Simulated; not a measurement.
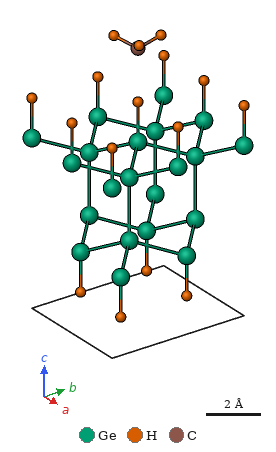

A slab of composition Ge16H11C (cut from the Fd-3m phase), before the constrained relaxation. The picture is a ball-and-stick view of the cell of the calculation, outlined in the plane, without the vacuum (origin shifted), seen slightly off an axis.

Case: 1 CH3 a cell, anchor, over a top H site. The slab is the (1 1 1) face of Ge with CH3 on it. 8 atoms are held fixed.

These are results of DFT PBE+D3(BJ), scalar-relativistic, plane waves, PAW, not measurements.

Input
```yaml
crystal:
  lattice:
    - [8.0601468066, 0.0, 0.0]
    - [-4.0300734033, 6.9802918927, 0.0]
    - [0.0, 0.0, 25.5459783996]
  atoms:
    - { symbol: Ge, position: [0.6666666667, 0.3333333333, 0.3730528482] }
    - { symbol: Ge, position: [0.6666666667, 0.8333333333, 0.3730528482] }
    - { symbol: Ge, position: [0.1666666667, 0.3333333333, 0.3730528482] }
    - { symbol: Ge, position: [0.1666666667, 0.8333333333, 0.3730528482] }
    - { symbol: Ge, position: [0.5, 0.5, 0.4052549926] }
    - { symbol: Ge, position: [0.5, 0.0, 0.4052549926] }
    - { symbol: Ge, position: [0.0, 0.5, 0.4052549926] }
    - { symbol: Ge, position: [0.0, 0.0, 0.4052549926] }
    - { symbol: Ge, position: [0.0, 0.5, 0.501098685] }
    - { symbol: Ge, position: [0.0, 0.0, 0.501098685] }
    - { symbol: Ge, position: [0.5, 0.5, 0.501098685] }
    - { symbol: Ge, position: [0.5, 0.0, 0.501098685] }
    - { symbol: Ge, position: [0.8333333333, 0.6666666667, 0.5318964022] }
    - { symbol: Ge, position: [0.8333333333, 0.1666666667, 0.5318964022] }
    - { symbol: Ge, position: [0.3333333333, 0.6666666667, 0.5318964022] }
    - { symbol: Ge, position: [0.3333333333, 0.1666666667, 0.5318964022] }
    - { symbol: H, position: [0.6666666667, 0.3333333333, 0.3122211878] }
    - { symbol: H, position: [0.6666666667, 0.8333333333, 0.3122211878] }
    - { symbol: H, position: [0.1666666667, 0.3333333333, 0.3122211878] }
    - { symbol: H, position: [0.1666666667, 0.8333333333, 0.3122211878] }
    - { symbol: H, position: [0.8333333333, 0.6666666667, 0.5927856654] }
    - { symbol: H, position: [0.8333333333, 0.1666666667, 0.5927856654] }
    - { symbol: H, position: [0.3333333333, 0.6666666667, 0.5927856654] }
    - { symbol: H, position: [0.3333333333, 0.1666666667, 0.5927856654] }
    - { symbol: C, position: [0.3333333333, 0.1666666667, 0.6742074832], spin: 1.0 }
    - { symbol: H, position: [0.4285216845, 0.1175492792, 0.6888008549] }
    - { symbol: H, position: [0.3824507208, 0.3109724052, 0.6888008549] }
    - { symbol: H, position: [0.1890275948, 0.0714783155, 0.6888008549] }
basis:
  ecutwfc: 420
kpoints:
  mp_grid: { grid: [3, 3, 1] }
hamiltonian:
  xc: pbe
  dispersion: d3bj
scf:
  occupations: { method: gaussian, width: 0.1 }
output:
  forces: true
  eigenvalues: true
  populations: true
  write_density: true
  write_potential: true
  elf: true
  volumetric_format: npy
magnetization:
  spin_polarized: true
relax:
  adjacent_minimum: "off"
  f_tol: 0.04
  max_steps: 100
  constraints: [{ sites: [0, 1, 2, 3, 4, 5, 6, 7] }]
efield:
  axis: 3
  dipole_correction: true
  ramp_width: 0.04
```

Run as
```bash
dft run input.yaml --threads 8 --pin off --max-ram 20480MiB --backend cpu --events-out ev --progress --plain --runs-dir out
```

Q: Predict the outcome.

A: Over 11 geometry steps the energy falls by 1.881 eV per cell of the calculation. Largest force component left free by the constraints: 1.5 eV/Å at the start, 0.017 eV/Å at the end. The largest move is that of H24, 1.43 Å along the normal (+c). Largest moves by element: H 1.43 Å, C 0.45 Å, Ge 0.11 Å. The lattice vectors keep their values. Among the contacts that change: Ge16–H24 1.555 → 2.882 Å, H24–C25 2.080 → 1.098 Å, Ge10–Ge16 2.456 → 2.473 Å, Ge5–Ge11 2.448 → 2.457 Å. New near contacts form: H24–C25 (2.08 → 1.10 Å). Near contacts open: Ge16–H24 (1.56 → 2.88 Å). Bond angles that change, for instance: Ge8–Ge10–Ge16 108.7° → 111.4°, Ge10–Ge16–Ge11 110.2° → 107.9°.

The end point in the same view:

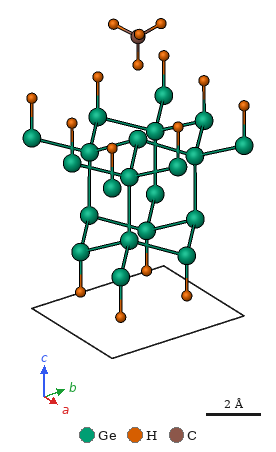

Limits of the set-up: the periodic images lie only 8.1 Å apart, so the values are limited by the cell's size.

Time and hardware: the PBE+D3(BJ) relaxation behind this (28 atoms in its input) took 4.7 min on 8 threads of Arm Neoverse V2, with a peak memory of 5 GiB. The host was shared, so the time is rough. The program was a development build.
